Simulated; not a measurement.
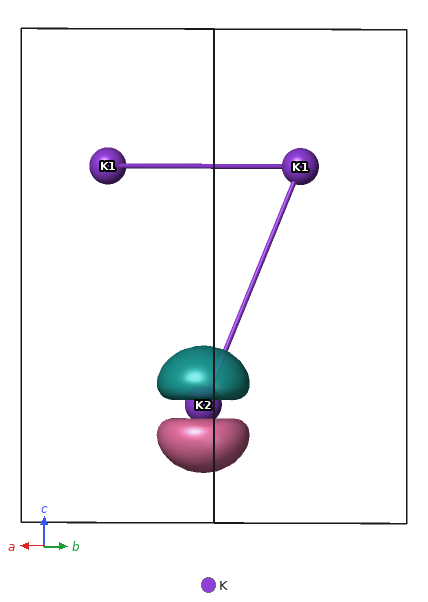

K: one atom of the 2-atom cell (and its periodic copies) was moved a little. Density after less density before, teal at +0.3 and pink at −0.3 e/Å³, seen along [110]; cell a = 4.41 Å, b = 4.42 Å, c = 8.58 Å, α = 104.77°, β = 104.49°, γ = 90.02°. The lobes lie largely inside the PAW sphere, where the density is a smoothed one.

Space group P-1. This isn't the usual form at ambient conditions. The cell comes from a database of computed structures, not from a measurement.

Computed with DFT PBE, scalar-relativistic, plane waves, PAW.

**Which atom moved, and which way?**

K2 moved towards the teal lobe, upwards in the picture. In the run the shift was 0.15 Å along [1 1 2] in the axes of the cell drawn.

**What restoring force does the calculation give for this move?**

The force on it changes by 0.06 eV/Å along the move, against it: a stiffness of about 0.41 eV/Å² for this sublattice shift.

Run times: 42 s (moved atom) and 45 s (base cell), on 1 thread of Arm Neoverse N1, on a shared host.
